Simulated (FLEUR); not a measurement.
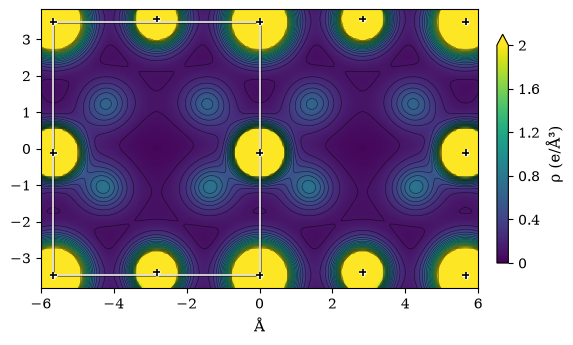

The electron density on a plane through atoms (crosses mark nuclei in the plane).

The calculation used FLEUR, Kohn-Sham DFT of a periodic cell, LDA, all-electron.

Candidates:
A. BaTiO3, a = 5.65 Å, b = 5.65 Å, c = 6.96 Å, α = 90.00°, β = 90.00°, γ = 120.00°. Space group R3m.
B. ZnSe, a = 5.67 Å, b = 5.67 Å, c = 5.67 Å, α = 90.00°, β = 90.00°, γ = 90.00°. Space group F-43m.

**Which candidate gave the map?**

Candidate A: BaTiO3 on the (100) plane of the conventional cell, which holds Ba, Ti and O. Ba–O (2.83 Å): ρ is about 0.2 e/Å³ halfway.

Of two timed runs behind this (LDA band structure), the shorter took 3.2 min of wall time and the longer 7.9 min, on 1 to 4 threads or MPI ranks of Arm Neoverse V2 or Intel Xeon at 2.5 GHz (Skylake/Cascade Lake). Shared hosts.
